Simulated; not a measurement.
# Run report: SnSe, geometry relaxation (part 2 of 2)

The same run, continued: SnSe (8 atoms in the cell); DFT PBE+D3(BJ), scalar-relativistic, plane waves, PAW, no spin polarisation; cutoff 420 eV, 4×8×8 k-mesh, Gaussian smearing of 0.02 eV. The structure derives from an entry of the Crystallography Open Database.

Geometry of the input (Å; fractional positions):
```
11.4881  0.0000  0.0000
0.0000  4.1704  0.0000
0.0000  0.0000  4.3857
Sn 0.1180  0.2500  0.0951
Sn 0.3820  0.7500  0.5951
Sn 0.6180  0.2500  0.4049
Sn 0.8820  0.7500  0.9049
Se 0.3571  0.2500  0.0222
Se 0.1429  0.7500  0.5222
Se 0.8571  0.2500  0.4778
Se 0.6429  0.7500  0.9778
```

## Output, continued
```
--- Stress (GPa, compression-positive) ---
        0.024234      -0.000000      -0.000000
       -0.000000      -0.004125       0.000000
       -0.000000       0.000000      -0.020482
  P = ⅓ Tr σ = -0.0001 GPa (-0.001 kbar)
--- Band table (eV; the first three rows and the last of 75) ---
  k-point 0: bands = ["-38.1237", "-38.1236", "-38.1236", "-38.1235", "-38.1221", "-38.1221", "-38.1220", "-38.1219", "-38.1065", "-38.1064", "-38.1064", "-38.1063", "-38.1040", "-38.1039", "-38.1039", "-38.1037", "-38.0989", "-38.0989", "-38.0987", "-38.0986", "-12.1123", "-12.0993", "-12.0978", "-12.0941", "-12.0922", "-12.0888", "-12.0876", "-12.0846", "-12.0806", "-12.0796", "-12.0779", "-12.0775", "-12.0655", "-12.0609", "-12.0481", "-12.0409", "-12.0387", "-12.0328", "-12.0245", "-12.0160", "-4.5595", "-4.1892", "-3.5433", "-3.0177", "2.0833", "3.2638", "3.6295", "4.2516", "4.4323", "5.8520", "5.8607", "5.9893", "6.3950", "6.4241", "6.9244", "7.4005", "7.6608", "7.9783", "8.5543", "8.6983", "9.8399", "12.2399", "12.4192", "12.4318", "12.6265", "12.7527", "13.5652", "13.8084", "13.9010", "14.0547", "14.6055", "15.1296"]
  k-point 1: bands = ["-38.1237", "-38.1236", "-38.1236", "-38.1235", "-38.1221", "-38.1221", "-38.1220", "-38.1219", "-38.1065", "-38.1064", "-38.1064", "-38.1063", "-38.1040", "-38.1039", "-38.1039", "-38.1037", "-38.0989", "-38.0988", "-38.0987", "-38.0986", "-12.1114", "-12.0983", "-12.0979", "-12.0935", "-12.0931", "-12.0904", "-12.0867", "-12.0850", "-12.0804", "-12.0795", "-12.0781", "-12.0754", "-12.0647", "-12.0611", "-12.0482", "-12.0405", "-12.0393", "-12.0333", "-12.0242", "-12.0163", "-4.4899", "-4.1261", "-3.5249", "-3.0265", "1.8259", "3.0821", "3.2973", "3.9738", "4.3636", "5.9120", "5.9680", "6.3711", "6.4925", "6.8911", "7.0032", "7.4743", "7.7085", "8.3014", "8.3951", "8.7349", "9.8599", "11.6603", "12.2673", "12.4788", "12.4877", "12.6589", "13.3599", "13.6106", "13.6775", "13.7929", "14.5377", "14.6917"]
  k-point 2: bands = ["-38.1237", "-38.1236", "-38.1236", "-38.1236", "-38.1221", "-38.1221", "-38.1220", "-38.1219", "-38.1065", "-38.1064", "-38.1064", "-38.1063", "-38.1040", "-38.1039", "-38.1038", "-38.1037", "-38.0989", "-38.0988", "-38.0987", "-38.0987", "-12.1090", "-12.0984", "-12.0960", "-12.0953", "-12.0934", "-12.0921", "-12.0861", "-12.0856", "-12.0821", "-12.0787", "-12.0760", "-12.0708", "-12.0636", "-12.0614", "-12.0480", "-12.0408", "-12.0395", "-12.0343", "-12.0232", "-12.0172", "-4.2939", "-3.9481", "-3.5005", "-3.0723", "1.3474", "2.4451", "2.7108", "3.4872", "4.5080", "6.1999", "6.2751", "6.7684", "6.9735", "7.1964", "7.3160", "7.8023", "8.0835", "8.1831", "8.6621", "8.9381", "10.1604", "10.6634", "11.3737", "11.5178", "12.2550", "12.3668", "12.7246", "12.7911", "13.6770", "13.8865", "14.0100", "14.4598"]
  k-point 74: bands = ["-38.1237", "-38.1237", "-38.1237", "-38.1237", "-38.1219", "-38.1219", "-38.1219", "-38.1219", "-38.1064", "-38.1064", "-38.1064", "-38.1064", "-38.1039", "-38.1039", "-38.1039", "-38.1039", "-38.0987", "-38.0987", "-38.0987", "-38.0987", "-12.1130", "-12.1130", "-12.1130", "-12.1130", "-12.0846", "-12.0846", "-12.0846", "-12.0846", "-12.0721", "-12.0721", "-12.0721", "-12.0721", "-12.0491", "-12.0491", "-12.0491", "-12.0491", "-12.0281", "-12.0281", "-12.0281", "-12.0281", "-3.2014", "-3.2014", "-3.2014", "-3.2014", "2.5747", "2.5747", "2.5747", "2.5747", "4.5464", "4.5464", "4.5464", "4.5464", "5.4223", "5.4223", "5.4223", "5.4223", "7.6748", "7.6748", "7.6748", "7.6748", "11.6852", "11.6852", "11.6852", "11.6852", "14.1469", "14.1469", "14.1469", "14.1469", "15.8299", "15.8299", "15.8299", "15.8299"]
--- Relaxed structure (2 steps of the walk, 2 accepted, 1 SCFs on fresh bases) ---
  F+E_penalty+E_count = -45979.51723526 eV   max|allowed force component| = 4.857e-3 eV/Å   (the final SCF, on the basis selected at the relaxed cell)
  cell:  # Å, volume = 209.8845 Å³
    - [11.481616872022755, -7.4432828980130675e-34, 1.1164924347019603e-33]
    - [-2.702061579595685e-34, 4.167510622942109, -1.2611618266896889e-19]
    - [4.2622894100782495e-34, -1.3262556607114133e-19, 4.386323155395037]
  atoms:
    - { symbol: Sn, position: [0.1176252655133578, 0.25, 0.09534160922661629] }
    - { symbol: Sn, position: [0.3823747344866422, 0.75, 0.5953416092266163] }
    - { symbol: Sn, position: [0.6176252655133578, 0.25, 0.4046583907733838] }
    - { symbol: Sn, position: [0.8823747344866423, 0.75, 0.9046583907733838] }
    - { symbol: Se, position: [0.35698250089291467, 0.25, 0.02303340173915727] }
    - { symbol: Se, position: [0.14301749910708547, 0.75, 0.5230334017391572] }
    - { symbol: Se, position: [0.8569825008929146, 0.25, 0.4769665982608428] }
    - { symbol: Se, position: [0.6430174991070855, 0.75, 0.9769665982608429] }
```

## Trajectory as extended XYZ (Å, eV, eV/Å), 3 frames, from step=1 to step=3
```
8
Lattice="11.4881 0.0000 0.0000 0.0000 4.1704 0.0000 0.0000 0.0000 4.3857" Properties=species:S:1:pos:R:3:forces:R:3 step=1 energy=-45979.51720 pressure_GPa=-0.00
Sn    1.3553    1.0426    0.4169   -0.0071   0.0000  -0.0047
Sn    4.3887    3.1278    2.6098    0.0071   0.0000  -0.0047
Sn    7.0994    1.0426    1.7759   -0.0071   0.0000   0.0047
Sn   10.1328    3.1278    3.9687    0.0071   0.0000   0.0047
Se    4.1025    1.0426    0.0976    0.0000   0.0000   0.0061
Se    1.6416    3.1278    2.2904    0.0000   0.0000   0.0061
Se    9.8465    1.0426    2.0953    0.0000   0.0000  -0.0061
Se    7.3856    3.1278    4.2881    0.0000   0.0000  -0.0061
8
Lattice="11.4816 0.0000 0.0000 0.0000 4.1675 0.0000 0.0000 0.0000 4.3863" Properties=species:S:1:pos:R:3:forces:R:3 step=2 energy=-45979.51727 pressure_GPa=-0.00
Sn    1.3505    1.0419    0.4182    0.0035   0.0000   0.0041
Sn    4.3903    3.1256    2.6114   -0.0035   0.0000   0.0041
Sn    7.0913    1.0419    1.7750    0.0035   0.0000  -0.0041
Sn   10.1311    3.1256    3.9681   -0.0035   0.0000  -0.0041
Se    4.0987    1.0419    0.1010    0.0019   0.0000  -0.0049
Se    1.6421    3.1256    2.2942   -0.0019   0.0000  -0.0049
Se    9.8395    1.0419    2.0921    0.0019   0.0000   0.0049
Se    7.3829    3.1256    4.2853   -0.0019   0.0000   0.0049
8
Lattice="11.4816 0.0000 0.0000 0.0000 4.1675 0.0000 0.0000 0.0000 4.3863" Properties=species:S:1:pos:R:3:forces:R:3 step=3 energy=-45979.51723 pressure_GPa=-0.00
Sn    1.3505    1.0419    0.4182    0.0035   0.0000   0.0041
Sn    4.3903    3.1256    2.6114   -0.0035   0.0000   0.0041
Sn    7.0913    1.0419    1.7750    0.0035   0.0000  -0.0041
Sn   10.1311    3.1256    3.9681   -0.0035   0.0000  -0.0041
Se    4.0987    1.0419    0.1010    0.0019   0.0000  -0.0049
Se    1.6421    3.1256    2.2942   -0.0019   0.0000  -0.0049
Se    9.8395    1.0419    2.0921    0.0019   0.0000   0.0049
Se    7.3829    3.1256    4.2853   -0.0019   0.0000   0.0049
```

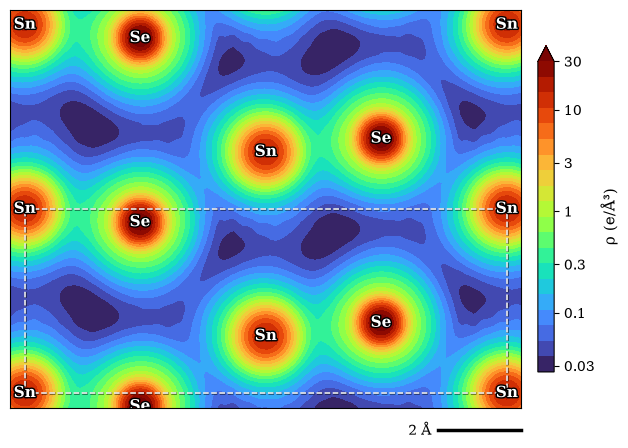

**Figure 1.** Valence charge density (pseudo) on the (010) plane of the conventional cell. Atoms in the plane: Sn and Se. Sn–Se (2.77 Å): the density is about 0.35 e/Å³ at the midpoint. Away from the nuclei the density in this plane falls to 0.03 e/Å³ at its lowest. The plotted fields are those of the smooth pseudo-waves, so they aren't physical inside the PAW spheres.

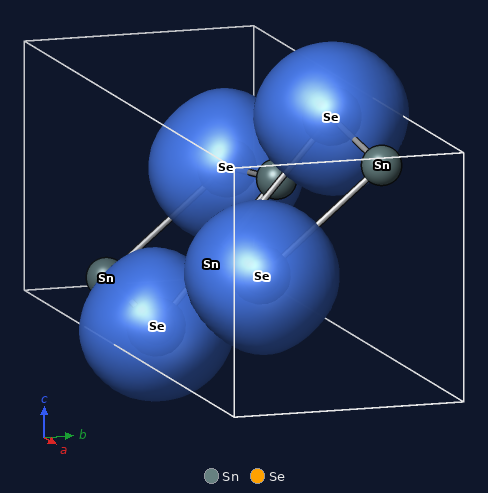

**Figure 2.** Isosurface of the ELF at 0.6 (blue), seen slightly off an axis. Only the valence region is drawn (cores and ρ < 0.01 e/Å³ removed). Sticks mark near contacts. The outline is the cell set on symmetry axes. Along the contacts the grid gives the following. Sn–Se (2.77 Å): the ELF is about 0.55 at the midpoint. Sn–Se (2.82 Å): the ELF peaks at about 0.80 in the valence shell of Se, 0.8 Å from its nucleus, and drops to about 0.25 between the two atoms.

## Results in brief

| quantity | value |
| --- | --- |
| outcome | converged |
| space group (tolerance 0.01 Å) | Pnma (62) |
| electrons treated | 120 |
| free energy | −45979.5172 eV |
| Fermi energy | 9.557 eV |
| gap on the k-point mesh | 0.57 eV |
| pressure | 0.00 GPa |
| final volume | 209.88 Å³ |
| largest force (length of the vector) at the end | 0.005 eV/Å |
| final cell | a = 11.482 Å, b = 4.168 Å, c = 4.386 Å, α = 90.00°, β = 90.00°, γ = 90.00° |
| wall time | 33 s (CPU time 65 s) |
| peak memory | 1.1 GiB |
